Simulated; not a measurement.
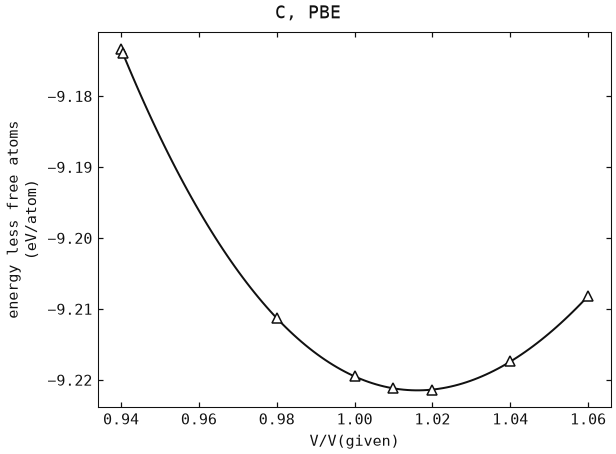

The figure shows the energy less free atoms against V/V(given) for C, space group Fmmm (No. 69).

Structure:
```yaml
crystal:
  lattice:
    - [0.00000, 2.12700, 3.34800]
    - [1.22800, 0.00000, 3.34800]
    - [1.22800, 2.12700, 0.00000]
  atoms:
    - { symbol: C, position: [0.16667, 0.83333, 0.16667] }
    - { symbol: C, position: [0.83333, 0.16667, 0.83333] }
```

Calculation: periodic Kohn-Sham DFT of a crystal at fixed atoms, scaled to the stated factor times the given cell; pressure positive in compression, energy less spherical unpolarised free atoms. Level: PBE.

- method: all-electron LAPW
- relativity: scalar
- k mesh: 18×18×18
- occupations: Fermi–Dirac
- smearing width: 0.05 eV
- basis error target: 0.25 (meV/atom)
- nucleus: Gaussian

V(given) is 8.74 Å³/atom.

From this curve and the settings, what does the calculation give for the pressure at the same points?

The pressure falls from 24.6 GPa at V/V(given) 0.9400 to −10.8 GPa at 1.0600, and changes sign near 1.016.

```
V/V(given)  pressure (GPa)
    0.9400            24.6
    0.9405            24.4
    0.9800            10.6
    1.0000             4.5
    1.0100             1.7
    1.0200            -1.0
    1.0400            -6.1
    1.0600           -10.8
```

Note: small gap, it may come from the mesh; the atomic fractions, and in a volume scan the shape, are frozen while scaling, which makes layered, chain and framework solids too stiff.

Timing: 8 timed runs behind this (inputs of 2 atoms) took 54 to 95 s of wall time each (median 76 s), on one thread of Intel Xeon 6975P-C (Granite Rapids) or Intel Xeon Platinum 8488C (Sapphire Rapids). Launch command: `dft run input.yaml --threads 1 --pin off --max-ram 3072MiB --backend cpu --events-out ev --progress --plain --runs-dir out`. The hosts were shared, and the program was a development build.
